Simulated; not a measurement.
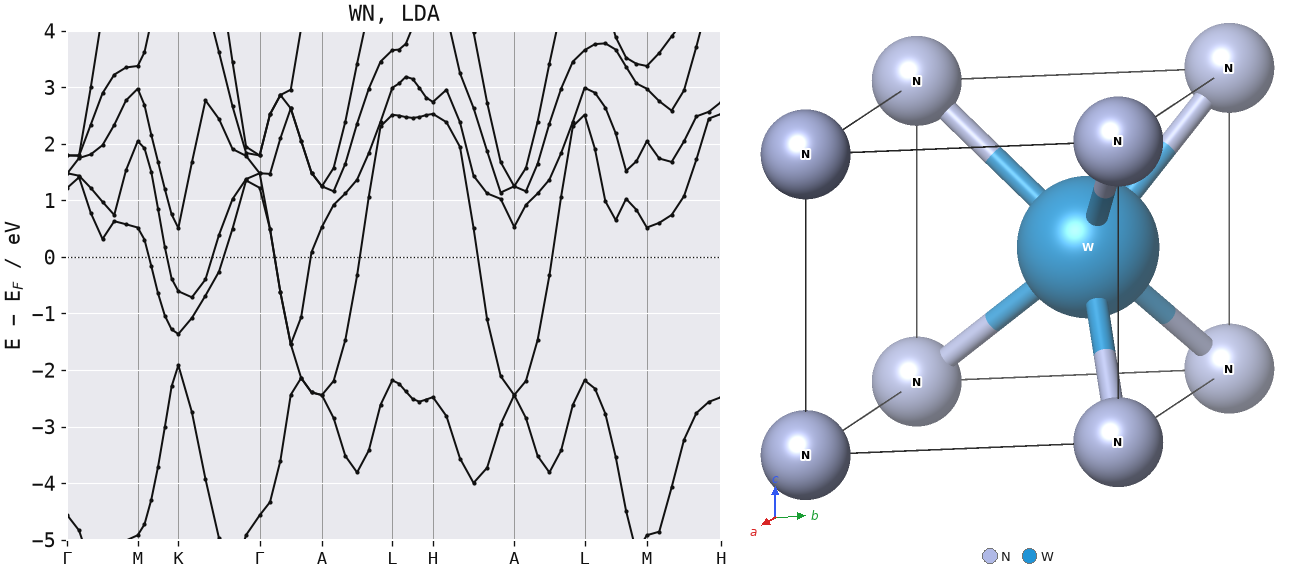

Band structure of WN, space group P-6m2, 2 atoms in the cell, a database entry, rescaled, beside the structure. Method: DFT with LDA, PAW plane waves, no spin polarisation, 13×13×12 k mesh. Energies are counted from the Fermi level. The path runs straight from each named point to the next. The path has few k points, so lines between them are rough.

A metal: bands cross the Fermi level along this path. At Γ the nearest levels lie 4.57 eV below and 1.22 eV above the Fermi level.

The electron count is odd and the run has no spin polarisation, so a magnetic state may lie lower. Spin-orbit coupling is left out, which matters for W.

Cost: the run behind this (2 atoms in its input) took 24 s of wall time on one thread (processor not recorded). The program was a development build.
